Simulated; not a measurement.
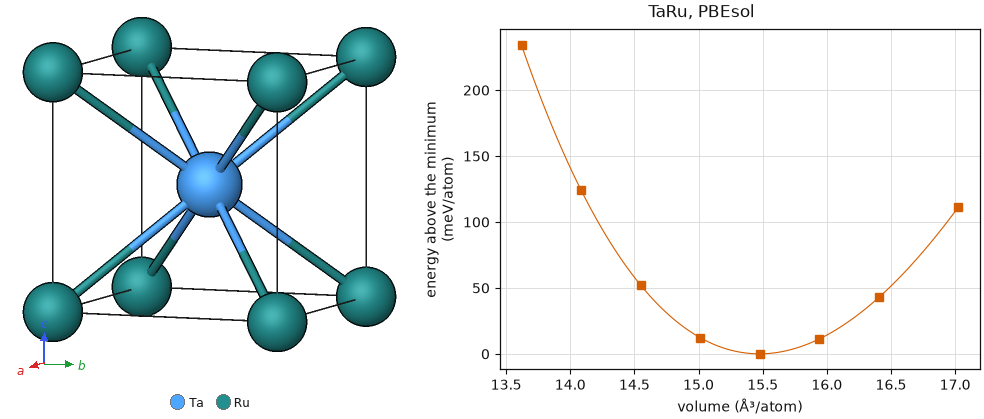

The plot gives the computed energy above the minimum against volume for TaRu, space group Pm-3m (No. 221). The conventional cell is drawn beside the plot.

The given structure:
```yaml
crystal:
  lattice:
    - [3.13981, 0.00000, 0.00000]
    - [0.00000, 3.13981, 0.00000]
    - [0.00000, 0.00000, 3.13981]
  atoms:
    - { symbol: Ta, position: [0.50000, 0.50000, 0.50000] }
    - { symbol: Ru, position: [0.00000, 0.00000, 0.00000] }
```

Calculation: third-order Birch-Murnaghan fit to density functional energies at scaled volumes of the given relaxed cell, shape and atoms relaxed at each volume (as far as symmetry leaves them free); energies count from the fitted minimum; plane waves with PAW datasets, Γ-centred k mesh. Level: PBEsol, no spin polarisation.

```json
{"setting": "wave cutoff", "value": "420 eV"}
{"setting": "k mesh", "value": "14×14×14"}
{"setting": "occupations", "value": "Gaussian"}
{"setting": "smearing width", "value": "0.1 eV"}
```

From this curve and the settings, what does the calculation give for the pressure at the same points?

The pressure falls from 45.38 GPa at volume 13.620 Å³/atom to −21.07 GPa at 17.024 Å³/atom, and changes sign near 15.48 Å³/atom.

```csv
volume (Å³/atom),pressure (GPa)
13.620,45.38
14.084,31.16
14.548,19.07
15.012,8.79
15.477,0.00
15.941,-7.53
16.405,-13.96
17.024,-21.07
```

Caveats: no spin polarisation, a magnetic state may lie lower.

Wall-clock times with 2 atoms in the input, where recorded: PBEsol single point (7 runs), 1.8 to 2.4 s each; PBEsol cell relaxation, 7.7 s. They ran on one thread of Intel Xeon 6975P-C (Granite Rapids). Launch command: `dft run input.yaml --threads 1 --pin off --max-ram 2560MiB --backend cpu --events-out ev --progress --plain --runs-dir out`. The times give a sense of scale, and aren't a controlled comparison. The hosts were shared, so the times are rough. The program was a development build.
